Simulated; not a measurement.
# Fermi surface of TiAu (P4/nmm)

```
CELL_PARAMETERS angstrom
3.32226 0.00000 0.00000
0.00000 3.32226 0.00000
0.00000 0.00000 6.10292
ATOMIC_POSITIONS crystal
Ti 0.00000 0.50000 0.86450
Ti 0.50000 0.00000 0.13550
Au 0.00000 0.50000 0.36034
Au 0.50000 0.00000 0.63966
```

The calculation used an electronic-structure code, DFT r2SCAN, scalar-relativistic, plane waves, PAW; levels and slopes on a dense k mesh at the converged density. No spin polarisation. Mesh 30×30×16, interpolated with the band slopes. Cell and positions as given, without relaxation. The cell comes from a database of computed structures, not from a measurement.

### 1. The sheets

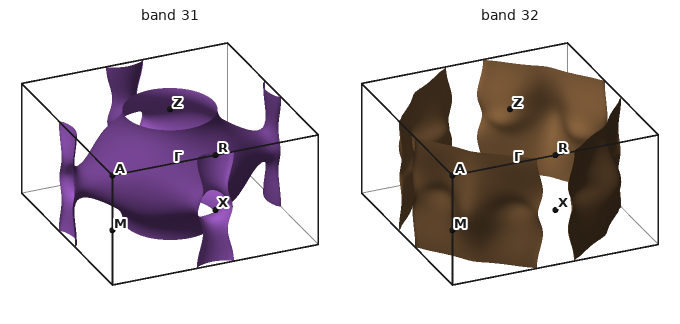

The figure shows the computed Fermi surface of this crystal. Each panel holds one band. The brighter face of a sheet looks towards empty states.

> Describe the Fermi surface sheet by sheet.

Two bands cross the Fermi level; this is a three-dimensional metal.

Band 31: an open network that joins neighbouring zones in all directions (the band is filled at M and A and empty at Γ, Z, R and X).
Band 32: one open electron tube parallel to Γ–Z.

### 2. Cuts and bands

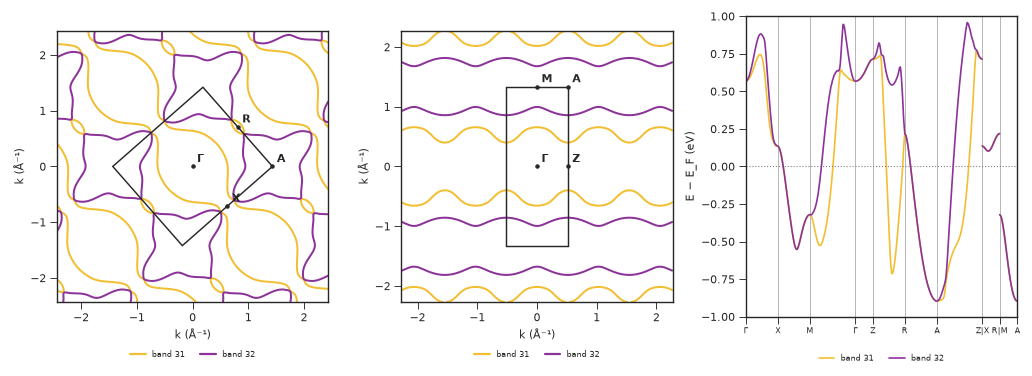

This crystal: cuts through the Fermi surface in the plane through Γ, A and R and the plane through Γ, Z and M, and the bands that cross the Fermi level.

> For each band, read its level at the labelled points (eV from the Fermi level).

| band | Γ | Z | M | A | R | X |
| --- | --- | --- | --- | --- | --- | --- |
| band 31 | +0.57 | +0.71 | −0.32 | −0.90 | +0.22 | +0.14 |
| band 32 | +0.57 | +0.71 | −0.32 | −0.90 | +0.22 | +0.14 |

Negative values are filled states.

### 3. Weight on the atoms

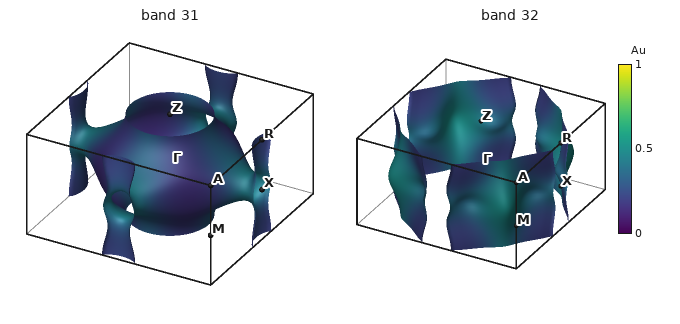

Fermi surface of this crystal, coloured by the weight of the states on Au (Voronoi cells).

> On which elements do the states at the Fermi level lie?

Band 31: Ti (72 %) and Au (28 %). Band 32: Ti (65 %) and Au (35 %).

Spin-orbit coupling is left out; with Au it can split, shift or remove sheets. A magnetic state wasn't tried and may lie lower. Necks and pockets thinner than about two mesh steps aren't resolved, so separate pockets may in truth be joined.

The run (self-consistency and the dense mesh) took 5.2 min on 1 thread of Arm Neoverse V1, on a shared host, peak memory 1.8 GiB.
